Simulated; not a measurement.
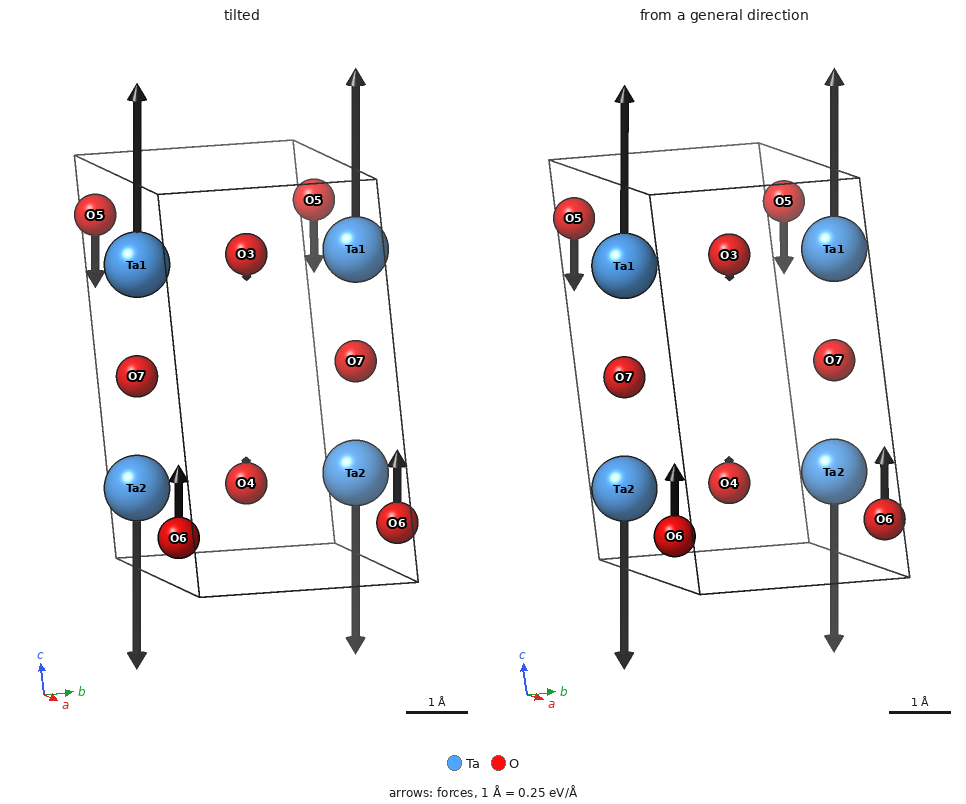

A spheres-only rendering, viewed slightly off an axis and from a general direction. The simulation cell is outlined; an atom on or near a face, edge or corner is repeated at each equivalent position. The arrows are the computed forces on the atoms.

System: Ta2O5. Run with DFT r2SCAN, scalar-relativistic, plane waves, PAW and these settings: plane-wave cutoff 500 eV, Brillouin-zone sampling on a 6×6×4 mesh, Gaussian smearing of 0.05 eV, no spin polarisation.

Q: Has this structure been optimised to equilibrium?

A: No. The atoms still feel forces of up to about 0.63 eV/Å, far above a usual threshold of 0.01 to 0.03 eV/Å.

Q: Which atom is pushed hardest?

A: Ta1 and Ta2, about 0.63 eV/Å.

Source of the structure: a structure listed in the Materials Project. The cell was then strained or its atoms displaced on purpose. An electronic-structure calculation with the program was run on it.

The r2SCAN single point behind this (7 atoms in its input) took 6 s of wall time on 2 threads of Intel Xeon 6975P-C (Granite Rapids), with a peak memory of 0.69 GiB. The host was shared, so the time is rough. The program was a development build.
